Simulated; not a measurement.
System: K.

```yaml
crystal:
  lattice:
    - [5.28498, 0.00000, 0.00000]
    - [0.00000, 5.28498, 0.00000]
    - [0.00000, 0.00000, 5.28498]
  atoms:
    - { symbol: K, position: [0.00000, 0.00000, 0.00000] }
    - { symbol: K, position: [0.50000, 0.50000, 0.50000] }
```

Space group Im-3m; a cell that goes back to a database of computed crystals (as listed there, or changed since), not necessarily the ambient phase.

These are results of Kohn-Sham DFT of a periodic cell, r2SCAN, built-in PAW, not measurements.

### What will maps of the valence pseudo-density and electron localisation function show?

K–K (4.58 Å): ρ is about 0.02 e/Å³ halfway; the ELF is about 0.25 at the midpoint (no localised pair shows between them).

### Does the calculation make it a metal, or give it a gap?

It is metallic or semimetallic at this level of theory: no gap opens.

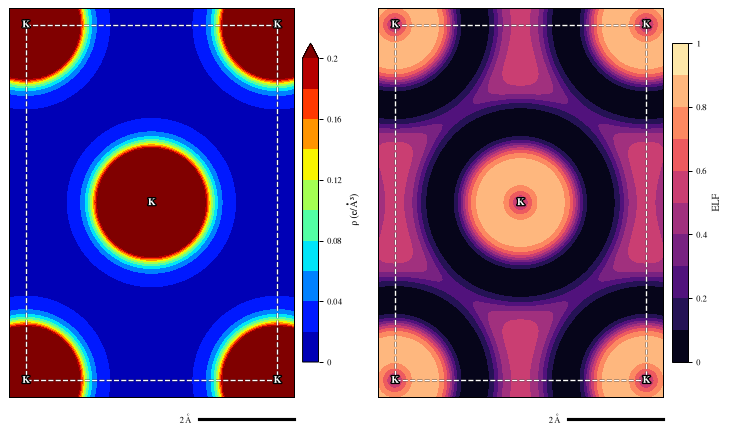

Computed valence pseudo-density and electron localisation function on the (110) plane of the conventional cell, in this order. 

The density is the valence pseudo-density of a PAW calculation; it isn't the true density close to the nuclei.

A run of the r2SCAN single point behind this took 2.1 s of wall time on 2 threads of Arm Neoverse V1, with a peak memory of 0.48 GiB. The command was `dft run input.yaml --threads 2 --pin off --max-ram 5632MiB --backend cpu --events-out ev --progress --plain --runs-dir out`. The host was shared, and the program was a development build.
